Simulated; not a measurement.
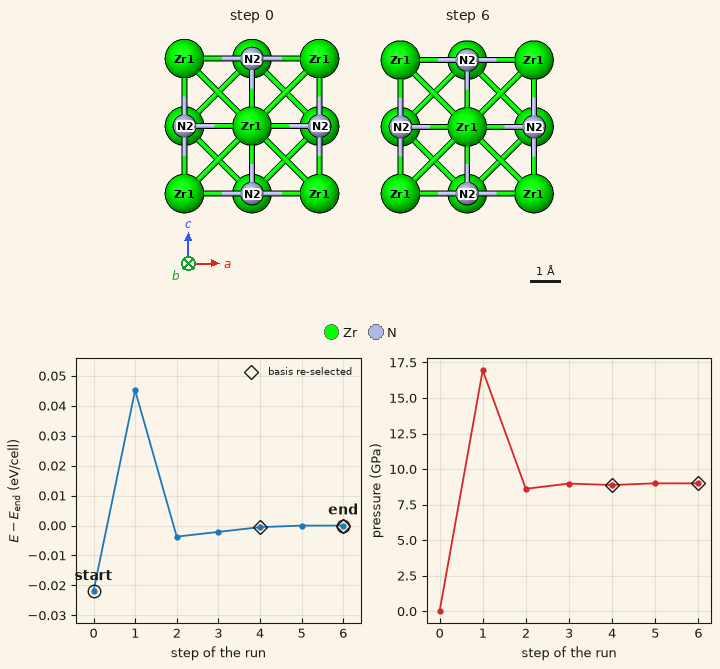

First and last geometry of a relaxation of a crystal of ZrN (set up in Fm-3m), with the history of the run. A ball-and-stick model of the conventional cell (4 times the calculation's cell), seen along the b axis. Lengths and directions refer to the drawn axes.

Case: relaxed at 9 GPa.

These are results of an electronic-structure code, DFT PBE, scalar-relativistic, plane waves, PAW, not measurements. Set-up: plane-wave cutoff 420 eV; k-point mesh 16 × 16 × 16; occupations fermi dirac; smearing width 0.15 eV; target pressure 9 GPa; no spin polarisation; cell and atoms relaxed; force threshold 0.001 eV/Å; at most 60 steps.

> Did the run converge, and what did it change?

It converged. The atoms keep their places relative to the cell (all moves are under 0.005 Å). Cell: a = b = c 4.596 → 4.544 Å (−1.1 %). Volume −3.3 %. Among the contacts that change: Zr1–Zr1 3.250 → 3.213 Å, Zr1–N2 2.298 → 2.272 Å. The space group stays Fm-3m (No. 225). After 4 accepted moves (6 points after the start) the energy has risen by 21.9 meV per cell of the calculation. With the target pressure of 9 GPa, the enthalpy E + pV changes by −23.2 meV per cell of the calculation. All forces vanish by symmetry, so only the cell relaxes. The pressure goes from 0.00 to 9.00 GPa. At 2 points the geometry stayed and the basis and grid were re-selected for the new cell (energy shift of 1.6 meV per cell of the calculation at most each time). The run took 41 s on 1 thread of Intel(R) Xeon(R) Processor @ 2.50GHz (Skylake/Cascade Lake), with other jobs on the host, peak memory 0.38 GiB.

```
step  E − E(0), meV/atom  pressure, GPa  volume, Å³/atom                      note
   0                0.00           0.00           12.133                          
   1               33.55          16.96           11.433                          
   2                9.11           8.62           11.751                          
   3                9.90           8.98           11.736                          
   4               10.69           8.88           11.736  same geometry, new basis
   5               10.95           9.00           11.731                          
   6               10.96           9.00           11.731  same geometry, new basis
```
